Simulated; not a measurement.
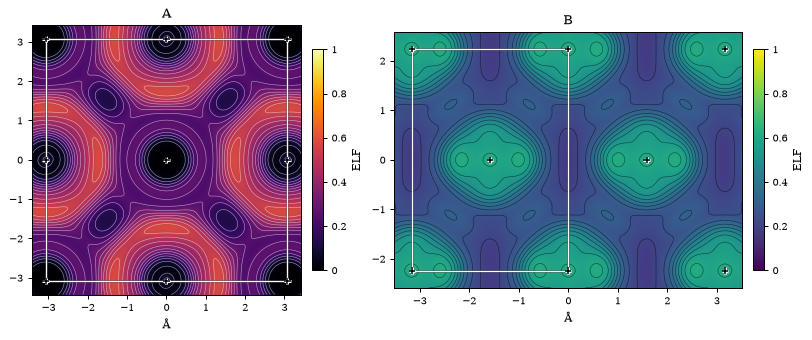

The electron localisation function of 2 systems, each on a plane through atoms (crosses mark nuclei in the plane).

These are results of DFT PBE, scalar-relativistic, plane waves, PAW, not measurements.

System 1: InSb, the (100) plane of the conventional cell. Space group Fm-3m; a cell that goes back to a database of computed crystals (as listed there, or changed since), not necessarily the ambient phase; PAW files of the earlier set (soft_1).

```xyz
8
Lattice="6.1504 0.0000 0.0000 0.0000 6.1504 0.0000 0.0000 0.0000 6.1504" Properties=species:S:1:pos:R:3 pbc="T T T"
In    0.0000    0.0000    0.0000
In    3.0752    3.0752    0.0000
In    3.0752    0.0000    3.0752
In    0.0000    3.0752    3.0752
Sb    3.0752    0.0000    0.0000
Sb    0.0000    3.0752    0.0000
Sb    0.0000    0.0000    3.0752
Sb    3.0752    3.0752    3.0752
```

System 2: Pt, the (011) plane of the conventional cell. Space group Im-3m; a cell that goes back to a database of computed crystals (as listed there, or changed since), not necessarily the ambient phase; PAW files of the earlier set (soft_1).

```xyz
2
Lattice="3.1628 0.0000 0.0000 0.0000 3.1628 0.0000 0.0000 0.0000 3.1628" Properties=species:S:1:pos:R:3 pbc="T T T"
Pt    0.0000    0.0000    0.0000
Pt    1.5814    1.5814    1.5814
```

> Match each panel to its system.

Panel A is system 1, InSb: the plane holds In and Sb. In–Sb (3.08 Å): the ELF is about 0.50 at the midpoint (no localised pair shows between them). Panel B is system 2, Pt: the plane holds Pt. Pt–Pt (2.74 Å): the ELF is about 0.30 at the midpoint (no shared electron pair shows on this line).

Run times: of two timed runs behind this (PBE single point), the shorter needed 7.9 s of wall time and the longer 9.4 s, on one thread of Arm Neoverse N1. Launch command: `dft run input.yaml --threads 1 --pin off --max-ram 2048MiB --backend cpu --events-out ev --progress --plain --runs-dir out`. The hosts were shared with other jobs. The program was a development build.
